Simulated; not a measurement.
# Geometry relaxation, with input and output: CuPt

System: CuPt (R-3m, 2 atoms in the cell).
Method: DFT PBEsol, scalar-relativistic, plane waves, PAW, no spin polarisation.

The structure derives from a Materials Project entry. It belongs to a series of runs on one base structure; here: volume × 1.03, shape and atoms relaxed.

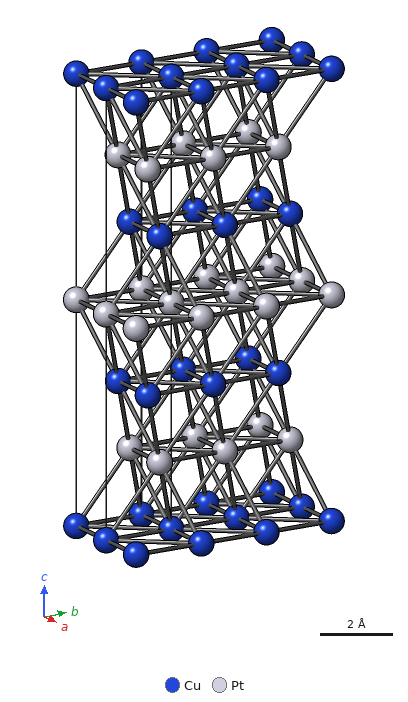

The starting structure (ball-and-stick view of the cell 3 times as large as that of the calculation, set on its symmetry axes, repeated 2 × 3 × 1, seen slightly off an axis).

Results in brief:

| quantity | value |
| --- | --- |
| outcome | converged |
| space group (tolerance 0.01 Å) | R-3m (166) |
| electrons treated | 37 |
| free energy | −18972.8783 eV |
| Fermi energy | 19.475 eV |
| gap on the k-point mesh | none (metallic) |
| pressure | −6.25 GPa |
| final volume | 27.61 Å³ |
| largest force (length of the vector) at the end | under 0.001 eV/Å |
| final cell | a = 4.568 Å, b = 4.568 Å, c = 4.568 Å, α = 34.74°, β = 34.74°, γ = 34.74° |
| hardware | 1 thread of Arm Neoverse V1, 24 GiB of memory available, shared host |
| wall time | 83 s |
| peak memory | 0.6 GiB |

Notes:

Spin–orbit coupling is left out, which matters for Pt. The cell is under a tension of 6.2 GPa at this level, so it is not at its equilibrium volume.

Input file:
```yaml
crystal:
  lattice:
    - [1.364171733, 0.7876049173, 4.2830861026]
    - [-1.364171733, 0.7876049173, 4.2830861026]
    - [0.0, -1.5752098345, 4.2830861026]
  atoms:
    - { symbol: Cu, position: [0.0, 0.0, 0.0] }
    - { symbol: Pt, position: [0.5, 0.5, 0.5] }
basis:
  ecutwfc: 420
kpoints:
  mp_grid: { grid: [18, 18, 18] }
hamiltonian:
  xc: pbesol
scf:
  occupations: { method: gaussian, width: 0.1 }
output:
  forces: true
  stress: true
  eigenvalues: true
  write_density: true
  write_potential: true
  elf: true
  volumetric_format: npy
relax:
  adjacent_minimum: "off"
  f_tol: 0.01
  max_steps: 30
  cell: { stress_tol: 0.1, fix: [volume] }
```

Launch command:
```bash
dft run input.yaml --threads 1 --pin off --max-ram 2560MiB --backend cpu --events-out ev --progress --plain --runs-dir out
```

The program's output:
```
basis.fft_grid_basis auto: the FFT boxes are laid along the combinations [[1, -1, 0], [0, 1, 0], [0, -1, 1]] of the cell's own vectors, 2.728, 4.564 and 2.728 Å long. The dense box has 20×32×20 points. Along the cell's own vectors, as sized, it would have 32×32×32, 2.56 times as many. Of the 12 symmetry operations that the crystal satisfies within crystal.symmetry.tolerance (time reversal apart; of a slab, those that keep its plane) the dense box along the cell's own vectors carries 12, and the one as laid loses 8 of those. basis.fft_grid_basis: typed keeps the cell's own vectors: state it where this run's energies or levels are differenced outside the engine with another run's, or held beside a run that keeps those vectors. Those combinations have planes normal to reciprocal vector 3, as the cell's own vectors have. Each planar average written beside output.write_density, output.write_potential has a row for each plane of the box: 20. The volumetric files lie along those combinations, not along the cell's own vectors: a cube or XSF file states them, and fields.json those of NumPy files.
Engine: dft, aarch64-unknown-linux-gnu
Pseudopotentials: kind: paw
Pseudopotential: Cu, paw, valence charge 19, recommended cutoff 420 eV (normal), Cu.paw
Pseudopotential: Pt, paw, valence charge 18, recommended cutoff 420 eV (normal), Pt.paw
Functional definition: PBEsol
  exchange = pbesol_x
  correlation = pbesol_c
Crystal: 2 atoms, lattice volume = 27.611 Å³
Basis set: ecut = 420 eV, 537 PW (Γ), FFT grids on a1−a2, a2, −a2+a3, exchange–correlation on 40×64×40 points (8 copies of the dense FFT grid, shifted against one another)
Bands: 23, of which v1, the nominal top of the filled ones, is band 19 counted from 1 (18 counted from 0)
Symmetry: 12 space group operations
Space group: R-3m (ITA 166), of the structure as read, at distance tolerance 3.0e-5 Å
k-points: 580 of 5832
Non-local potential: Cu, projectors of the file, l = 0: 3, l = 1: 2, l = 2: 3, l = 3: 1
Non-local potential: Pt, projectors of the file, l = 0: 3, l = 1: 2, l = 2: 2, l = 3: 1
PAW form: soft (Blöchl's): semilocal exchange-correlation on the pseudo side does not see the compensation charge
PAW frozen core: Cu, regenerated for the run's functional, and the local potential with it (the file was generated under x = pbe(κ = 0.804, μ = 0.2195149727645171), c = pbe(β = 0.06672455060314922))
PAW frozen core: Pt, regenerated for the run's functional, and the local potential with it (the file was generated under x = pbe(κ = 0.804, μ = 0.2195149727645171), c = pbe(β = 0.06672455060314922))
PAW one-centre angular grid: Cu, 590 points (default); XC on 64 Gauss nodes
PAW one-centre angular grid: Pt, 590 points (default); XC on 64 Gauss nodes
Initial density: superposition of atomic densities (neutral atoms: chi_scale 0, normalization atom), corrected by the library's trained network
Initial wavefunctions: pseudopotential atomic-orbital guess
Functional: x = pbesol(κ = 0.804, μ = 0.12345679012345678), c = pbesol(β = 0.046)
SCF iter   1: F=—  HF=-18972.887622 eV  |F-HF|=—  |Δ(HF+E_count)|=         —  Δρ=1.33e-2  dr2=3.69e-2  ethr=1.77e-3  ⟨swp⟩=5.0  Hψ=50582  notcnv=0
preconditioner: auto → Kerker (q_TF=auto, 2.865 Å⁻¹)  [metal: Δε(μ)=0.004 eV  Ē_g=10.515 eV  σ=0.100 eV  W_gap=0.02  n_scr=14 (ndim 8)  ℏωp=32.4 eV  f_vac=0.000  D(μ)=1.52/eV (n_scr^D=16)]
SCF iter   2: F=—  HF=-18972.880300 eV  |F-HF|=—  |Δ(HF+E_count)|=   7.32e-3  Δρ=4.47e-3  dr2=1.00e-2  ethr=9.98e-5  ⟨swp⟩=2.1  Hψ=23799  notcnv=0  defer=108
SCF iter   3: F=—  HF=-18972.878821 eV  |F-HF|=—  |Δ(HF+E_count)|=   1.48e-3  Δρ=2.11e-3  dr2=2.28e-3  ethr=2.71e-5  ⟨swp⟩=1.0  Hψ=13108  notcnv=0  defer=108
SCF iter   4: F=—  HF=-18972.878311 eV  |F-HF|=—  |Δ(HF+E_count)|=   5.11e-4  Δρ=7.11e-4  dr2=2.94e-4  ethr=6.16e-6  ⟨swp⟩=2.1  Hψ=18435  notcnv=0  defer=108
SCF iter   5: F=—  HF=-18972.878233 eV  |F-HF|=—  |Δ(HF+E_count)|=   7.75e-5  Δρ=2.76e-4  dr2=3.78e-5  ethr=7.96e-7  ⟨swp⟩=2.1  Hψ=19322  notcnv=0  defer=108
SCF iter   6: F=—  HF=-18972.878225 eV  |F-HF|=—  |Δ(HF+E_count)|=   8.52e-6  Δρ=3.48e-5  dr2=3.76e-7  ethr=1.02e-7  ⟨swp⟩=1.9  Hψ=17266  notcnv=0  defer=108
SCF iter   7: F=-18972.878224 eV  HF=-18972.878225 eV  |F-HF|=3.75e-8  |Δ(HF+E_count)|=   1.31e-8  Δρ=2.01e-5  dr2=6.33e-8  ethr=2.70e-10  ⟨swp⟩=9.8  Hψ=93642  notcnv=0
SCF 1 converged in 7 iterations: F = -18972.878224 eV  dr2 = 6.33e-8
  Residual-converged pass: ⟨swp⟩=1.0  Hψ=15668  notcnv=0  max |occ|·‖R‖ = 7.1e-9 eV (tolerance 1.0e-8 eV)  dr2=6.33e-8  dr2_onsite=1.67e-8  max |Δocc| = 1.1e-10
  greatest PAW one-centre occupation: 1.000 electrons in one spin orbital (limit 2), on the Cu atom at site 0 (counted from 0), in its partial waves of l = 0
relax step   1: F+E_penalty+E_count = -18972.87822449 eV  Δ(F+E_penalty+E_count) = +0.000e0 eV  max|allowed force component| = 1.178e-28 eV/Å  Δτ_max = 0.0000 Å  P = -6.262 GPa  Ω = 27.611 Å³  fix = [volume]  reactions: volume -6.262 GPa  (7 SCF iters, dr2 threshold 1.00e-7 eV, accepted)
Initial density: handed on by an earlier stage of this run
Initial wavefunctions: those handed on with the density
iter 1 solved again at ethr=4.71e-8 eV; its pass at ethr=3.10e-3 eV (dr2=1.74e-5 eV) is discarded
SCF iter   1: F=—  HF=-18972.878275 eV  |F-HF|=—  |Δ(HF+E_count)|=         —  Δρ=2.19e-4  dr2=8.02e-6  ethr=4.71e-8  ⟨swp⟩=2.9  Hψ=63648  notcnv=0
preconditioner: auto → Kerker (q_TF=auto, 2.865 Å⁻¹)  [metal: Δε(μ)=0.002 eV  Ē_g=10.575 eV  σ=0.100 eV  W_gap=0.01  n_scr=14 (ndim 8)  ℏωp=32.4 eV  f_vac=0.000  D(μ)=1.46/eV (n_scr^D=16)]
SCF iter   2: F=—  HF=-18972.878274 eV  |F-HF|=—  |Δ(HF+E_count)|=   1.02e-6  Δρ=9.77e-5  dr2=1.97e-6  ethr=2.17e-8  ⟨swp⟩=1.0  Hψ=13340  notcnv=0
SCF iter   3: F=—  HF=-18972.878273 eV  |F-HF|=—  |Δ(HF+E_count)|=   3.60e-7  Δρ=4.44e-5  dr2=6.14e-7  ethr=5.34e-9  ⟨swp⟩=2.5  Hψ=21230  notcnv=0
iter 4 did not close the SCF: its close was put off for the readings that it lacked (scf_convergence_deferred on its scf_iter line)
SCF iter   4: F=-18972.878273 eV  HF=-18972.878273 eV  |F-HF|=6.51e-8  |Δ(HF+E_count)|=   7.98e-8  Δρ=1.24e-5  dr2=8.22e-8  ethr=1.66e-9  ⟨swp⟩=1.4  Hψ=15632  notcnv=0
iter 5 did not close the SCF: its close was put off for the readings that it lacked (scf_convergence_deferred on its scf_iter line)
SCF iter   5: F=-18972.878273 eV  HF=-18972.878273 eV  |F-HF|=3.11e-9  |Δ(HF+E_count)|=   1.66e-8  Δρ=3.15e-6  dr2=4.60e-9  ethr=2.22e-10  ⟨swp⟩=2.3  Hψ=19577  notcnv=0
SCF iter   6: F=-18972.878273 eV  HF=-18972.878273 eV  |F-HF|=1.60e-10  |Δ(HF+E_count)|=   1.14e-9  Δρ=8.63e-7  dr2=2.49e-10  ethr=1.24e-11  ⟨swp⟩=5.0  Hψ=72071  notcnv=0
SCF 2 converged in 6 iterations: F = -18972.878273 eV  dr2 = 2.49e-10
relax step   2: F+E_penalty+E_count = -18972.87827313 eV  Δ(F+E_penalty+E_count) = -4.864e-5 eV  max|allowed force component| = 1.578e-29 eV/Å  Δτ_max = 0.0000 Å  P = -6.248 GPa  Ω = 27.611 Å³  energy of the carried Pulay correction = +7.874e-7 eV  fix = [volume]  reactions: volume -6.248 GPa  (6 SCF iters, dr2 threshold 1.83e-7 eV, accepted)
Initial wavefunctions: pseudopotential atomic-orbital guess (no wavefunctions were taken with the density)
iter 1 solved again at ethr=7.42e-9 eV; its pass at ethr=3.10e-3 eV (dr2=2.74e-6 eV) is discarded
SCF iter   1: F=—  HF=-18972.878271 eV  |F-HF|=—  |Δ(HF+E_count)|=         —  Δρ=2.75e-6  dr2=5.46e-10  ethr=7.42e-9  ⟨swp⟩=3.9  Hψ=92715  notcnv=0
preconditioner: auto → Kerker (q_TF=auto, 2.865 Å⁻¹)  [metal: Δε(μ)=0.003 eV  Ē_g=10.575 eV  σ=0.100 eV  W_gap=0.02  n_scr=14 (ndim 8)  ℏωp=32.4 eV  f_vac=0.000  D(μ)=1.46/eV (n_scr^D=16)]
SCF iter   2: F=—  HF=-18972.878271 eV  |F-HF|=—  |Δ(HF+E_count)|=   1.75e-8  Δρ=1.77e-6  dr2=5.08e-10  ethr=1.48e-12  ⟨swp⟩=3.0  Hψ=29270  notcnv=0
SCF iter   3: F=—  HF=-18972.878271 eV  |F-HF|=—  |Δ(HF+E_count)|=  7.28e-12  Δρ=8.40e-7  dr2=2.03e-10  ethr=1.37e-12  ⟨swp⟩=1.0  Hψ=13340  notcnv=0
iter 4 did not close the SCF: its close was put off for the readings that it lacked (scf_convergence_deferred on its scf_iter line)
SCF iter   4: F=-18972.878271 eV  HF=-18972.878271 eV  |F-HF|=3.64e-11  |Δ(HF+E_count)|=  1.46e-11  Δρ=4.46e-7  dr2=3.10e-11  ethr=1.00e-12  ⟨swp⟩=1.0  Hψ=13348  notcnv=0
iter 5 did not close the SCF: its close was put off for the readings that it lacked (scf_convergence_deferred on its scf_iter line)
SCF iter   5: F=-18972.878271 eV  HF=-18972.878271 eV  |F-HF|=1.09e-11  |Δ(HF+E_count)|=  7.28e-12  Δρ=1.29e-7  dr2=1.30e-11  ethr=1.00e-12  ⟨swp⟩=1.0  Hψ=13340  notcnv=0
iter 6 did not close the SCF: its close was put off for the readings that it lacked (scf_convergence_deferred on its scf_iter line)
SCF iter   6: F=-18972.878271 eV  HF=-18972.878271 eV  |F-HF|=0.00e0  |Δ(HF+E_count)|=  3.64e-12  Δρ=9.78e-8  dr2=3.69e-12  ethr=1.00e-12  ⟨swp⟩=1.0  Hψ=13340  notcnv=0
iter 7 did not close the SCF: its close was put off for the readings that it lacked (scf_convergence_deferred on its scf_iter line)
SCF iter   7: F=-18972.878271 eV  HF=-18972.878271 eV  |F-HF|=7.28e-12  |Δ(HF+E_count)|=  3.64e-12  Δρ=3.15e-8  dr2=4.44e-13  ethr=1.00e-12  ⟨swp⟩=1.0  Hψ=13340  notcnv=0
SCF iter   8: F=-18972.878271 eV  HF=-18972.878271 eV  |F-HF|=3.64e-12  |Δ(HF+E_count)|=  3.64e-12  Δρ=1.17e-8  dr2=3.30e-14  ethr=1.00e-12  ⟨swp⟩=3.0  Hψ=45221  notcnv=0
SCF 3 converged in 8 iterations: F = -18972.878271 eV  dr2 = 3.30e-14
relax step   3: F+E_penalty+E_count = -18972.87827077 eV  Δ(F+E_penalty+E_count) = +2.365e-6 eV  max|allowed force component| = 1.473e-29 eV/Å  Δτ_max = 0.0000 Å  P = -6.247 GPa  Ω = 27.611 Å³  fix = [volume]  reactions: volume -6.247 GPa  stress off target by 7.96e-2 GPa on what of the cell is left free  SCF on the basis re-selected at this cell (its energy is not comparable with the rows above)  (8 SCF iters)
```

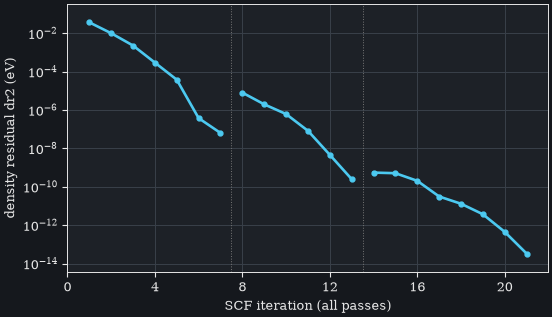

Convergence of the self-consistent field: density residual dr2 against the SCF iteration. The dotted lines part the SCF passes of the relaxation: geometry steps, rejected trials and re-solves on a re-selected basis. The passes take 7, 6 and 8 iterations.

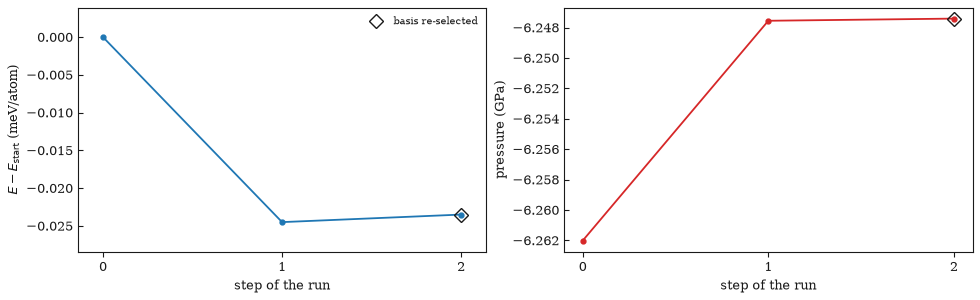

Progress of the relaxation, step by step (the first geometry is step 0 here and step 1 in the log). No atom moves by more than 0.005 Å relative to the cell. The space group stays R-3m (No. 166). After 1 geometry step the energy has fallen by next to nothing (0.0 meV per atom). All forces vanish by symmetry, so only the cell relaxes. Pressure: −6.26 GPa at the start and −6.25 GPa at the end. A last SCF at the same geometry on a re-selected plane-wave basis shifts the energy by +0.0 meV per atom.

```
basis re-selected at this cell: Δ(F+E_penalty+E_count) = +2.365e-6 eV, ΔP = +0.000 GPa vs the last step (what re-selecting the basis moved, of the pressure what is left beyond the Pulay correction that the steps carried, after the strain that the cell walked since its last selection, with what the two solves' SCF thresholds leave and, on support functions, any second-order correction that the steps lacked; it is no measure of the basis error at this ecutwfc). This SCF's stress stands 7.96e-2 GPa from its target on what of the cell is left free (relax.cell.stress_tol is 1.00e-1 GPa) and its largest allowed force component is 1.47e-29 eV/Å (relax.f_tol is 1.00e-2 eV/Å): within both
SCF converged after 8 iterations
Free energy (F): -18972.878271 eV
Harris-Foulkes:  -18972.878271 eV  (|F-HF|=3.64e-12)
Internal energy: -18972.870979 eV  (E = F + TS)
E sigma→0 (E₀):  -18972.874625 eV
Entropy (-TS):   -0.007292 eV (-3.646 meV/atom)
Fermi energy:    19.475386 eV
--- Per-component energies (eV) ---
  E_band       = -493.960267
  E_kinetic    = 937.684839
  E_local      = -5693.767105  (includes V_loc(G=0)·N_el)
  E_nonlocal   = 597.631366
  E_hartree    = 2413.814913
  E_xc         = -348.936307
  E_vxc        = -417.222820  (∫ρ·V_xc dr)
  E_paw        = -10945.563338  (= ΣΔE_a)
  E_vpaw       = -745.916828  (= ΣTr[D̂ρ^β])
  E_aug_tail   = 0.000443  (compensation charges beyond the density's cutoff)
  E_ewald      = -5934.228972
  E_core_change = 0.493183  (= ΣΔE_core)
  E_smearing   = -0.007292  (= −TS)
  E_closure    = 0.000000  (closes the sum)
  Σ components = -18972.878271   (vs F -18972.878271, Δ=0.00e0)
--- Forces (eV/Å), atoms counted from 1 ---
  atom   1  Cu     0.00000000     0.00000000    -0.00000000
  atom   2  Pt     0.00000000     0.00000000    -0.00000000
  max |Σ_I F_I| component: 3.79e-29 eV/Å
--- Stress (GPa, compression-positive) ---
       -6.287205       0.000000       0.000000
        0.000000      -6.287205       0.000000
        0.000000       0.000000      -6.167825
  P = ⅓ Tr σ = -6.2474 GPa (-62.474 kbar)
--- Band table (eV; the first three rows and the last of 580) ---
  k-point 0: bands = ["-92.2650", "-78.9063", "-49.8284", "-49.7636", "-49.7636", "-32.9472", "-32.9455", "-32.9455", "9.8499", "13.3142", "15.8494", "15.8494", "16.7745", "16.7745", "16.9099", "17.7776", "17.7776", "19.1339", "19.1339", "19.2804", "25.1243", "34.8310", "37.9059"]
  k-point 1: bands = ["-92.2649", "-78.9055", "-49.8283", "-49.7648", "-49.7639", "-32.9588", "-32.9487", "-32.9455", "9.9625", "13.3936", "15.7880", "15.9280", "16.7223", "16.7954", "16.9292", "17.7425", "17.7884", "18.3627", "19.1023", "20.1449", "25.1521", "34.9859", "37.2222"]
  k-point 2: bands = ["-92.2646", "-78.9030", "-49.8279", "-49.7681", "-49.7648", "-32.9973", "-32.9581", "-32.9407", "10.2924", "13.6214", "15.6237", "16.1533", "16.5447", "16.8579", "16.9845", "17.5805", "17.7528", "17.8253", "19.0114", "21.1098", "25.2581", "34.9452", "36.0090"]
  k-point 579: bands = ["-92.2650", "-78.9064", "-49.8281", "-49.7636", "-49.7636", "-32.9495", "-32.9455", "-32.9455", "11.1377", "13.0981", "15.6919", "16.0802", "16.0802", "16.7725", "17.1392", "17.1392", "17.6418", "17.6418", "18.4645", "18.4645", "31.6782", "34.8321", "35.2603"]
--- Relaxed structure (2 steps of the walk, 2 accepted, 1 SCFs on fresh bases) ---
  F+E_penalty+E_count = -18972.87827077 eV   max|allowed force component| = 1.473e-29 eV/Å   (the final SCF, on the basis selected at the relaxed cell)
  cell:  # Å, volume = 27.6112 Å³
    - [1.363452652805144, 0.7871897561410436, 4.287605063392543]
    - [-1.363452652805144, 0.7871897561410436, 4.287605063392543]
    - [3.3772373160614555e-34, -1.5743795122320339, 4.287605063401733]
  atoms:
    - { symbol: Cu, position: [1.361321595781555e-36, 1.361321595781555e-36, 8.772808374724823e-38] }
    - { symbol: Pt, position: [0.49999999999999994, 0.49999999999999994, 0.5] }
```

Trajectory as extended XYZ (Å, eV, eV/Å), 3 frames, from step=1 to step=3:
```
2
Lattice="1.3642 0.7876 4.2831 -1.3642 0.7876 4.2831 0.0000 -1.5752 4.2831" Properties=species:S:1:pos:R:3:forces:R:3 step=1 energy=-18972.87822 pressure_GPa=-6.26
Cu    0.0000    0.0000    0.0000    0.0000   0.0000   0.0000
Pt    0.0000    0.0000    6.4246    0.0000   0.0000   0.0000
2
Lattice="1.3635 0.7872 4.2876 -1.3635 0.7872 4.2876 0.0000 -1.5744 4.2876" Properties=species:S:1:pos:R:3:forces:R:3 step=2 energy=-18972.87827 pressure_GPa=-6.25
Cu    0.0000    0.0000    0.0000    0.0000   0.0000   0.0000
Pt    0.0000    0.0000    6.4314    0.0000   0.0000   0.0000
2
Lattice="1.3635 0.7872 4.2876 -1.3635 0.7872 4.2876 0.0000 -1.5744 4.2876" Properties=species:S:1:pos:R:3:forces:R:3 step=3 energy=-18972.87827 pressure_GPa=-6.25
Cu    0.0000    0.0000    0.0000    0.0000   0.0000   0.0000
Pt    0.0000    0.0000    6.4314    0.0000   0.0000   0.0000
```

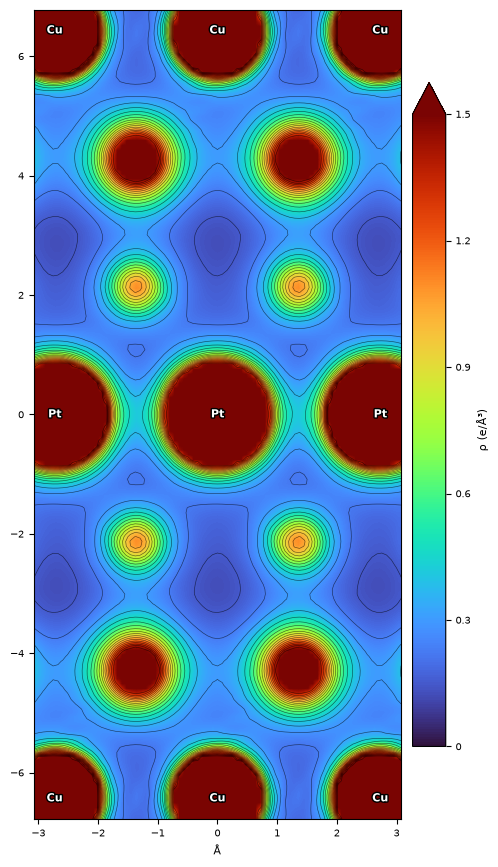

Valence pseudo-density on the (100) plane of the conventional cell. Cu–Cu (2.73 Å): ρ is about 0.22 e/Å³ halfway. Pt–Pt (2.73 Å): ρ at the midpoint is about 0.41 e/Å³. Away from the nuclei the density in this plane falls to 0.13 e/Å³ at its lowest. The fields are those of the smooth PAW valence density.
